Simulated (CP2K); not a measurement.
Geometry relaxation of WSe$_{2}$ (part 3 of 4)

Continued. System: WSe$_{2}$ (3 atoms in the cell). Method: DFT, PBE, Gaussian and plane waves, basis SZV-MOLOPT-SR-GTH, GTH potentials (CP2K 2026.2); 5×5×5 k-mesh. The structure derives from a Materials Project entry. The geometry comes from this level: r2scan-rvv10.

Geometry of the input (Å; fractional positions):
```
3.2972  0.0000  0.0000
-1.6486  2.8555  0.0000
0.0000  0.0000  7.1843
W  0.0000  -0.0000  -0.0000
Se 0.3333  0.6667  0.2319
Se 0.3333  0.6667  0.7681
```

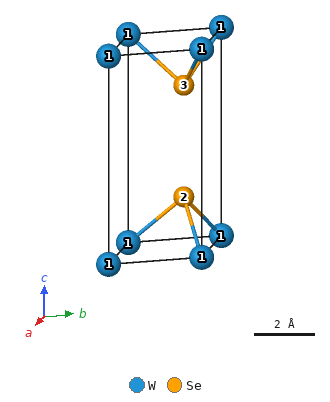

*The structure as given in the input (ball-and-stick view of the cell of the calculation, seen slightly off an axis; atoms are numbered from 1 in the order of the input).*

The program's output, continued
```
 OPT| **************************************************************************
 OPT| Step number                                                             21
 OPT| Optimization method                                                   BFGS
 OPT| Total energy [hartree]                                      -87.0101298716
 OPT| Internal pressure [bar]                                      23.0750919772
 OPT| Effective energy change [hartree]                            -0.0000002148
 OPT| Predicted energy change [hartree]                            -0.0000000037
 OPT| Scaling factor                                                0.0000000000
 OPT| Step size                                                     0.0043873857
 OPT| Trust radius                                                  0.4724315332
 OPT| Decrease in energy                                                     YES
 OPT| Used time [s]                                                        3.815
 OPT|
 OPT| Maximum step size                                             0.0043873857
 OPT| Convergence limit for maximum step size                       0.0030000000
 OPT| Maximum step size is converged                                          NO
 OPT|
 OPT| RMS step size                                                 0.0011780045
 OPT| Convergence limit for RMS step size                           0.0015000000
 OPT| RMS step size is converged                                             YES
 OPT|
 OPT| Maximum gradient                                              0.0000083598
 OPT| Convergence limit for maximum gradient                        0.0003000000
 OPT| Maximum gradient is converged                                          YES
 OPT|
 OPT| RMS gradient                                                  0.0000030220
 OPT| Convergence limit for RMS gradient                            0.0003000000
 OPT| RMS gradient is converged                                              YES
 OPT|
 OPT| Pressure deviation [bar]                                     23.0750919772
 OPT| Pressure tolerance [bar]                                    300.0000000000
 OPT| Pressure is converged                                                  YES
 OPT| **************************************************************************
 OPT| Estimated peak process memory after this step [MiB]                    225

 --------------------------
 OPTIMIZATION STEP:     22
 --------------------------

 CELL| Volume [angstrom^3]:                                            80.866170
 CELL| Vector a [angstrom]:       3.407     0.000     0.000   |a| =     3.407010
 CELL| Vector b [angstrom]:      -1.649     2.982     0.000   |b| =     3.407773
 CELL| Vector c [angstrom]:       0.000     0.000     7.959   |c| =     7.958798
 CELL| Angle (b,c), alpha [degree]:                                    90.000000
 CELL| Angle (a,c), beta  [degree]:                                    90.000000
 CELL| Angle (a,b), gamma [degree]:                                   118.938974
 CELL| Numerically orthorhombic:                                              NO
 CELL| Periodicity                                                           XYZ

 Extrapolation method: initial_guess

 Number of electrons:                                                         26
 Number of occupied orbitals:                                                 13
 Number of molecular orbitals:                                                18

 Number of orbital functions:                                                 18
 Number of independent orbital functions:                                     18

 SCF WAVEFUNCTION OPTIMIZATION

  ------------------------------------------------------------------------------
     1 Broy./Diag. 0.30E+00    0.2     1.52197316       -87.3119824110 -8.73E+01
     2 Broy./Diag. 0.30E+00    0.2     0.12747761       -87.2336809300  7.83E-02
     3 Broy./Diag. 0.30E+00    0.2     0.01739232       -86.8994131049  3.34E-01
     4 Broy./Diag. 0.30E+00    0.2     0.02904336       -87.0428449150 -1.43E-01
     5 Broy./Diag. 0.30E+00    0.2     0.00564531       -87.0099215919  3.29E-02
     6 Broy./Diag. 0.30E+00    0.2     0.00572913       -87.0329256168 -2.30E-02
     7 Broy./Diag. 0.30E+00    0.2     0.00087506       -87.0156770772  1.72E-02
     8 Broy./Diag. 0.30E+00    0.2     0.00083582       -87.0123280379  3.35E-03
     9 Broy./Diag. 0.30E+00    0.2     0.00004976       -87.0112355909  1.09E-03
    10 Broy./Diag. 0.30E+00    0.2     0.00008260       -87.0104989977  7.37E-04
    11 Broy./Diag. 0.30E+00    0.2     0.00003807       -87.0101508720  3.48E-04
    12 Broy./Diag. 0.30E+00    0.2     0.00000487       -87.0101482226  2.65E-06
    13 Broy./Diag. 0.30E+00    0.2     0.00000601       -87.0101105790  3.76E-05
    14 Broy./Diag. 0.30E+00    0.2     0.00000049       -87.0101220855 -1.15E-05

  *** SCF run converged in    14 steps ***

  Electronic density on regular grids:        -25.9999999986        0.0000000014
  Core density on regular grids:               25.9999999965       -0.0000000035
  Total charge density on r-space grids:       -0.0000000021
  Total charge density g-space grids:          -0.0000000021

  Overlap energy of the core charge distribution:               0.00000000282899
  Self energy of the core charge distribution:               -142.21510853262618
  Core Hamiltonian energy:                                     32.04487165288172
  Hartree energy:                                              35.13176143673428
  Exchange-correlation energy:                                -11.97164664534747
  Electronic entropic energy:                                  -0.00000000000035
  Fermi energy:                                                 0.21599342411881

  Total energy:                                               -87.01012208552902
  Total energy (extrapolated to T->0):                        -87.01012208552885

 ENERGY| Total FORCE_EVAL ( QS ) energy [hartree]            -87.010130115482369

 FORCES| Atomic forces [hartree/bohr]
 FORCES|   Atom     x               y               z               |f|
 FORCES|      1 -2.16216489E-03  1.30848077E-03 -1.98889445E-08   2.52726709E-03
 FORCES|      2  1.08108530E-03 -6.54227906E-04  1.74242730E-05   1.26374966E-03
 FORCES|      3  1.08103208E-03 -6.54222386E-04 -1.74043846E-05   1.26370099E-03
 FORCES| Sum    -4.75052069E-08  3.04827409E-08 -4.80284049E-13
 FORCES| Total atomic force                                       5.64441509E-08

 STRESS| Analytical stress tensor [bar]
 STRESS|                        x                   y                   z
 STRESS|      x        5.33407352639E+03  -9.66517495803E+03   9.34971129719E-02
 STRESS|      y       -9.66517495803E+03  -5.68072536892E+03  -9.06472599466E-03
 STRESS|      z        9.34971129719E-02  -9.06472599466E-03   5.37878927150E+01
 STRESS| 1/3 Trace                                            -9.76213166066E+01
 STRESS| Determinant                                          -6.65447739810E+09

 STRESS| Eigenvectors and eigenvalues of the analytical stress tensor [bar]
 STRESS|                        1                   2                   3
 STRESS| Eigenvalues  -1.12974913124E+04   5.37878921808E+01   1.09508394704E+04
 STRESS|      x           0.502451846906     -0.000005042809      0.864605194014
 STRESS|      y           0.864605194021      0.000006918617     -0.502451846870
 STRESS|      z          -0.000003448104      0.999999999963      0.000007836310

 SPGR STRESS| Symmetrized stress tensor [GPa]
 SPGR STRESS|                        x                   y                   z
 SPGR STRESS|      x        6.26395357401E-03   1.17032848870E-04   4.04133250932E-20
 SPGR STRESS|      y        1.17032848870E-04   6.39711173324E-03   9.36067586944E-20
 SPGR STRESS|      z        4.04133250932E-20   9.36067586944E-20   5.37878927150E-03
 SPGR STRESS| 1/3 Trace                                             6.01328485959E-03
 SPGR STRESS| Determinant                                           2.15460927714E-07

 SPGR STRESS| Eigenvectors and eigenvalues of the symmetrized stress tensor [GPa]
 SPGR STRESS|                        1                   2                   3
 SPGR STRESS| Eigenvalues   5.37878927150E-03   6.19588696466E-03   6.46517834259E-03
 SPGR STRESS|      x          -0.000000000000      0.864429329987      0.502754347031
 SPGR STRESS|      y          -0.000000000000     -0.502754347031      0.864429329987
 SPGR STRESS|      z           1.000000000000     -0.000000000000      0.000000000000

 OPT| **************************************************************************
 OPT| Step number                                                             22
 OPT| Optimization method                                                   BFGS
 OPT| Total energy [hartree]                                      -87.0101301155
 OPT| Internal pressure [bar]                                      60.1328485959
 OPT| Effective energy change [hartree]                            -0.0000002439
 OPT| Predicted energy change [hartree]                            -0.0000000111
 OPT| Scaling factor                                                0.0000000000
 OPT| Step size                                                     0.0120761377
 OPT| Trust radius                                                  0.4724315332
 OPT| Decrease in energy                                                     YES
 OPT| Used time [s]                                                        3.816
 OPT|
 OPT| Maximum step size                                             0.0120761377
 OPT| Convergence limit for maximum step size                       0.0030000000
 OPT| Maximum step size is converged                                          NO
 OPT|
 OPT| RMS step size                                                 0.0032388076
 OPT| Convergence limit for RMS step size                           0.0015000000
 OPT| RMS step size is converged                                              NO
 OPT|
 OPT| Maximum gradient                                              0.0000210545
 OPT| Convergence limit for maximum gradient                        0.0003000000
 OPT| Maximum gradient is converged                                          YES
 OPT|
 OPT| RMS gradient                                                  0.0000093594
 OPT| Convergence limit for RMS gradient                            0.0003000000
 OPT| RMS gradient is converged                                              YES
 OPT|
 OPT| Pressure deviation [bar]                                     60.1328485959
 OPT| Pressure tolerance [bar]                                    300.0000000000
 OPT| Pressure is converged                                                  YES
 OPT| **************************************************************************
 OPT| Estimated peak process memory after this step [MiB]                    225

 --------------------------
 OPTIMIZATION STEP:     23
 --------------------------

 CELL| Volume [angstrom^3]:                                            80.881497
 CELL| Vector a [angstrom]:       3.407     0.000     0.000   |a| =     3.407042
 CELL| Vector b [angstrom]:      -1.649     2.982     0.000   |b| =     3.407806
 CELL| Vector c [angstrom]:       0.000     0.000     7.960   |c| =     7.960131
 CELL| Angle (b,c), alpha [degree]:                                    90.000000
 CELL| Angle (a,c), beta  [degree]:                                    90.000000
 CELL| Angle (a,b), gamma [degree]:                                   118.938692
 CELL| Numerically orthorhombic:                                              NO
 CELL| Periodicity                                                           XYZ

 Extrapolation method: initial_guess

 Number of electrons:                                                         26
 Number of occupied orbitals:                                                 13
 Number of molecular orbitals:                                                18

 Number of orbital functions:                                                 18
 Number of independent orbital functions:                                     18

 SCF WAVEFUNCTION OPTIMIZATION

  ------------------------------------------------------------------------------
     1 Broy./Diag. 0.30E+00    0.2     1.52197385       -87.3119356264 -8.73E+01
     2 Broy./Diag. 0.30E+00    0.2     0.12748766       -87.2337291968  7.82E-02
     3 Broy./Diag. 0.30E+00    0.2     0.01739390       -86.8994287029  3.34E-01
     4 Broy./Diag. 0.30E+00    0.2     0.02904299       -87.0428562051 -1.43E-01
     5 Broy./Diag. 0.30E+00    0.2     0.00564633       -87.0099318914  3.29E-02
     6 Broy./Diag. 0.30E+00    0.2     0.00573202       -87.0329383325 -2.30E-02
     7 Broy./Diag. 0.30E+00    0.2     0.00087564       -87.0156811410  1.73E-02
     8 Broy./Diag. 0.30E+00    0.2     0.00083620       -87.0123294664  3.35E-03
     9 Broy./Diag. 0.30E+00    0.2     0.00004980       -87.0112359552  1.09E-03
    10 Broy./Diag. 0.30E+00    0.2     0.00008266       -87.0104990534  7.37E-04
    11 Broy./Diag. 0.30E+00    0.2     0.00003811       -87.0101506993  3.48E-04
    12 Broy./Diag. 0.30E+00    0.2     0.00000488       -87.0101480701  2.63E-06
    13 Broy./Diag. 0.30E+00    0.2     0.00000602       -87.0101104381  3.76E-05
    14 Broy./Diag. 0.30E+00    0.2     0.00000049       -87.0101219536 -1.15E-05

  *** SCF run converged in    14 steps ***

  Electronic density on regular grids:        -25.9999999986        0.0000000014
  Core density on regular grids:               25.9999999965       -0.0000000035
  Total charge density on r-space grids:       -0.0000000021
  Total charge density g-space grids:          -0.0000000021

  Overlap energy of the core charge distribution:               0.00000000282800
  Self energy of the core charge distribution:               -142.21510853262618
  Core Hamiltonian energy:                                     32.04478935330315
  Hartree energy:                                              35.13181567726554
  Exchange-correlation energy:                                -11.97161845439518
  Electronic entropic energy:                                  -0.00000000000035
  Fermi energy:                                                 0.21590670310599

  Total energy:                                               -87.01012195362505
  Total energy (extrapolated to T->0):                        -87.01012195362487

 ENERGY| Total FORCE_EVAL ( QS ) energy [hartree]            -87.010129989121168

 FORCES| Atomic forces [hartree/bohr]
 FORCES|   Atom     x               y               z               |f|
 FORCES|      1 -2.16240426E-03  1.30866566E-03 -1.99047967E-08   2.52756760E-03
 FORCES|      2  1.08120490E-03 -6.54320294E-04  1.22499162E-05   1.26383905E-03
 FORCES|      3  1.08115169E-03 -6.54314774E-04 -1.22300119E-05   1.26379048E-03
 FORCES| Sum    -4.76663846E-08  3.05893730E-08 -4.91480312E-13
 FORCES| Total atomic force                                       5.66373901E-08

 STRESS| Analytical stress tensor [bar]
 STRESS|                        x                   y                   z
 STRESS|      x        5.31009731860E+03  -9.66513259391E+03   9.34581547923E-02
 STRESS|      y       -9.66513259391E+03  -5.70487718874E+03  -9.06250896223E-03
 STRESS|      z        9.34581547923E-02  -9.06250896223E-03   3.20707170575E+01
 STRESS| 1/3 Trace                                            -1.20903051029E+02
 STRESS| Determinant                                          -3.96741193290E+09

 STRESS| Eigenvectors and eigenvalues of the analytical stress tensor [bar]
 STRESS|                        1                   2                   3
 STRESS| Eigenvalues  -1.13215619901E+04   3.20707165236E+01   1.09267821205E+04
 STRESS|      x           0.502448067086     -0.000005042703      0.864607390586
 STRESS|      y           0.864607390594      0.000006915853     -0.502448067050
 STRESS|      z          -0.000003445801      0.999999999963      0.000007834815

 SPGR STRESS| Symmetrized stress tensor [GPa]
 SPGR STRESS|                        x                   y                   z
 SPGR STRESS|      x        3.88799154471E-03   7.26605671802E-05   2.39561707768E-20
 SPGR STRESS|      y        7.26605671802E-05   3.97066525216E-03   5.62939765811E-20
 SPGR STRESS|      z        2.39561707768E-20   5.62939765811E-20   3.20707170575E-03
 SPGR STRESS| 1/3 Trace                                             3.68857616754E-03
 SPGR STRESS| Determinant                                           4.94935618237E-08

 SPGR STRESS| Eigenvectors and eigenvalues of the symmetrized stress tensor [GPa]
 SPGR STRESS|                        1                   2                   3
 SPGR STRESS| Eigenvalues   3.20707170575E-03   3.84573238478E-03   4.01292441209E-03
 SPGR STRESS|      x          -0.000000000000      0.864431475455      0.502750658123
 SPGR STRESS|      y          -0.000000000000     -0.502750658123      0.864431475455
 SPGR STRESS|      z           1.000000000000     -0.000000000000      0.000000000000
```

Cost: the PBE relaxation behind this (3 atoms in its input) took 98 s of wall time on 2 threads of Arm Neoverse V1. Command: `cp2k.psmp -i run.inp`. The host was shared with other jobs, which can slow a run.
